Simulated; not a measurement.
K₂TiF₆: several calculations on one system

## 1. Relaxation

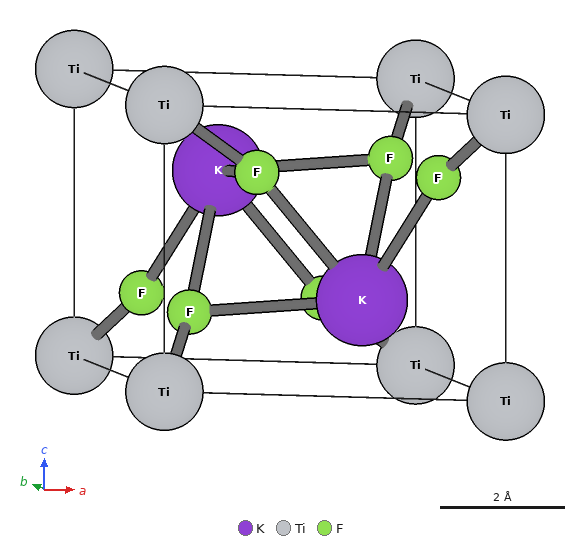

A crystal of K₂TiF₆ (set up in P-3m1), before the relaxation. A ball-and-stick model of the cell of the calculation, seen slightly off an axis.

Case: the database's cell, atoms relaxed.

These are results of DFT LDA, scalar-relativistic, plane waves, PAW, not measurements.

Input file:
```yaml
crystal:
  lattice:
    - [5.715, 0.0, 0.0]
    - [-2.8575, 4.9493351826, 0.0]
    - [0.0, 0.0, 4.656]
  atoms:
    - { symbol: K, position: [0.3333333333, 0.6666666667, 0.7] }
    - { symbol: K, position: [0.6666666667, 0.3333333333, 0.3] }
    - { symbol: Ti, position: [0.0, 0.0, 0.0] }
    - { symbol: F, position: [0.156, 0.844, 0.244] }
    - { symbol: F, position: [0.156, 0.312, 0.244] }
    - { symbol: F, position: [0.688, 0.844, 0.244] }
    - { symbol: F, position: [0.844, 0.156, 0.756] }
    - { symbol: F, position: [0.312, 0.156, 0.756] }
    - { symbol: F, position: [0.844, 0.688, 0.756] }
basis:
  ecutwfc: 420
kpoints:
  mp_grid: { grid: [6, 6, 6] }
hamiltonian:
  xc: lda
scf:
  occupations: { method: gaussian, width: 0.02 }
output:
  forces: true
  stress: true
  eigenvalues: true
relax:
  adjacent_minimum: "off"
  f_tol: 0.01
  max_steps: 40
```

Run as
```bash
dft run input.yaml --threads 2 --pin off --max-ram 5120MiB --backend cpu --events-out ev --progress --plain --runs-dir out
```

Predict the outcome.

The largest moves, 0.093 Å, are those of F4, F5, F6, F7, F8 and F9. F5 goes along −c. By element the largest moves are F 0.093 Å, K 0.041 Å. Ti stays in place. The cell stays as it was. Near-neighbour distances that change, for instance: Ti3–F4 1.917 → 1.863 Å, K1–F4 3.082 → 3.039 Å, K1–F4 (another image) 2.755 → 2.795 Å, K1–Ti3 3.583 → 3.599 Å. Among the angles between lasting bonds that change: K1–F8–K1 168.8° → 163.7°, F4–Ti3–F5 88.5° → 91.7°, F4–Ti3–F8 91.5° → 88.3°. The space group stays P-3m1 (No. 164). The energy falls by 33.4 meV per atom in 4 geometry steps. The largest force component goes from 1 to 0.0038 eV/Å. The run took 19 s on 2 threads of Intel(R) Xeon(R) 6975P-C (Granite Rapids) (shared host), peak memory 0.55 GiB.

History of the run:

```csv
step,"E − E(0), meV/atom","largest force component, eV/Å"
0,0.00,1.0352
1,-28.96,0.3972
2,-33.11,0.0665
3,-33.36,0.0133
4,-33.39,0.0038
```

The end point in the same view:

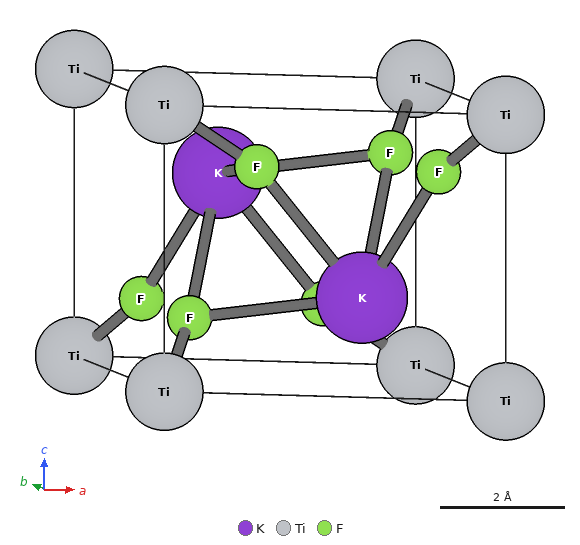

## 2. Relaxation

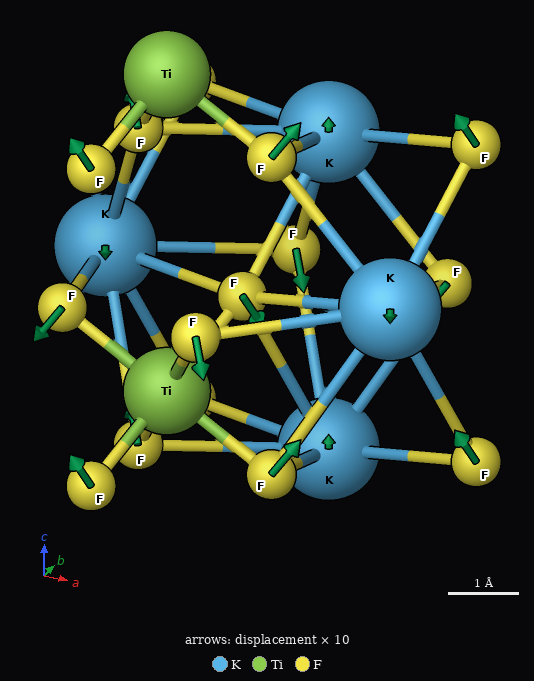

A relaxation of a crystal of K2TiF6 (set up in P-3m1) (coarse preliminary run). The starting structure is drawn; green arrows show the displacements (the part carried along by the change of the cell is left out), 10 times their true length.

Style: ball-and-stick. Shown: the atoms within 4.2 Å of the atom that moves most (axes of the cell of the calculation), slightly off an axis.

Theory: DFT LDA, scalar-relativistic, plane waves, PAW.

The input:
```yaml
crystal:
  lattice:
    - [5.715, 0.0, 0.0]
    - [-2.8575, 4.9493351826, 0.0]
    - [0.0, 0.0, 4.656]
  atoms:
    - { symbol: K, position: [0.3333333333, 0.6666666667, 0.7] }
    - { symbol: K, position: [0.6666666667, 0.3333333333, 0.3] }
    - { symbol: Ti, position: [0.0, 0.0, 0.0] }
    - { symbol: F, position: [0.156, 0.844, 0.244] }
    - { symbol: F, position: [0.156, 0.312, 0.244] }
    - { symbol: F, position: [0.688, 0.844, 0.244] }
    - { symbol: F, position: [0.844, 0.156, 0.756] }
    - { symbol: F, position: [0.312, 0.156, 0.756] }
    - { symbol: F, position: [0.844, 0.688, 0.756] }
basis:
  ecutwfc: 420
kpoints:
  mp_grid: { grid: [6, 6, 4] }
hamiltonian:
  xc: lda
scf:
  occupations: { method: gaussian, width: 0.1 }
output:
  forces: true
  stress: true
  eigenvalues: true
relax:
  adjacent_minimum: "off"
  f_tol: 0.05
  max_steps: 80
  cell: { stress_tol: 0.5 }
```

Command:
```bash
dft run input.yaml --threads 2 --pin off --max-ram 5120MiB --backend cpu --events-out ev --progress --plain --runs-dir out
```

Which element moves most?

Fluorine: up to 0.071 Å, against 0.022 Å for potassium.

What did the optimiser do to the structure, and how much energy did it gain?

Over 4 accepted moves (6 points after the start) the energy falls by 50.9 meV per atom. Largest force component: 1 eV/Å at the start, 0.013 eV/Å at the end. The pressure goes from −7.99 to 0.06 GPa. At 2 points the geometry stayed and the basis and grid were re-selected for the new cell (energy shift of 3.8 meV per atom at most each time). The largest moves relative to the cell, 0.071 Å, are those of F4, F5, F6, F7, F8 and F9. F5 goes along [1 2 −3]. Largest moves by element: F 0.071 Å, K 0.022 Å. Ti stays in place. Cell: a = b 5.715 → 5.540 Å (−3.1 %), c 4.656 → 4.449 Å (−4.5 %). Volume −10.2 %. Among the contacts that change: K1–F4 3.082 → 2.869 Å, K1–Ti3 3.583 → 3.457 Å, K1–F7 2.871 → 2.785 Å, K1–F4 (another image) 2.755 → 2.680 Å. Among the angles between lasting bonds that change: K2–F8–Ti3 165.9° → 161.9°, F4–Ti3–F5 88.5° → 92.1°, F4–Ti3–F8 91.5° → 87.9°. The space group stays P-3m1 (No. 164).

## 3. A change

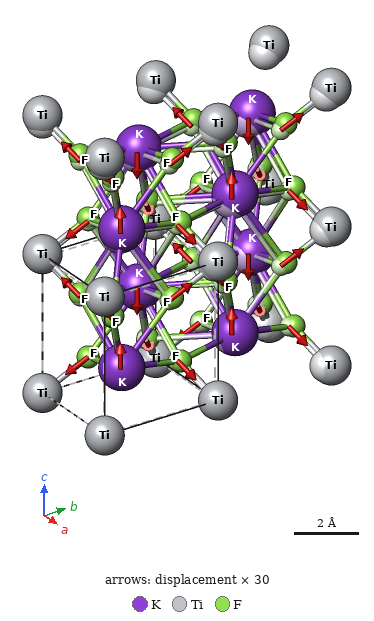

Crystalline K2TiF6 (set up in P-3m1), drawn pale, and a changed version of it, drawn solid. The red arrows show how the atoms are displaced (without the part that the change of the cell carries along), magnified 30 times. The picture is a ball-and-stick view of the cell of the calculation, repeated 1 × 2 × 2 with one cell outlined, seen slightly off an axis.

All numbers below come from DFT LDA, scalar-relativistic, plane waves, PAW. Set-up: plane-wave cutoff 420 eV; k-point mesh 6 × 6 × 6; occupations gaussian; smearing width 0.02 eV; no spin polarisation.

What was done to the structure, and with what result?

The volume is changed by +6.0 %. The cell's shape and the atoms are relaxed at that volume. The volume changes by +6.0 %, with a = b 5.542 → 5.641 Å (+1.8 %), c 4.445 → 4.548 Å (+2.3 %). The largest moves relative to the cell, 0.031 Å, are those of F atoms. By element the largest moves are F 0.031 Å, K 0.030 Å. Ti stays in place. Among the bonded contacts that change: F–K 2.871 → 2.958 Å, F–K 2.676 → 2.739 Å, F–K 2.786 → 2.842 Å, F–Ti 1.855 → 1.860 Å. The space group stays P-3m1 (No. 164). The energy rises by 5.5 meV per atom. Pressure: 0.0 GPa before, −2.1 GPa after.
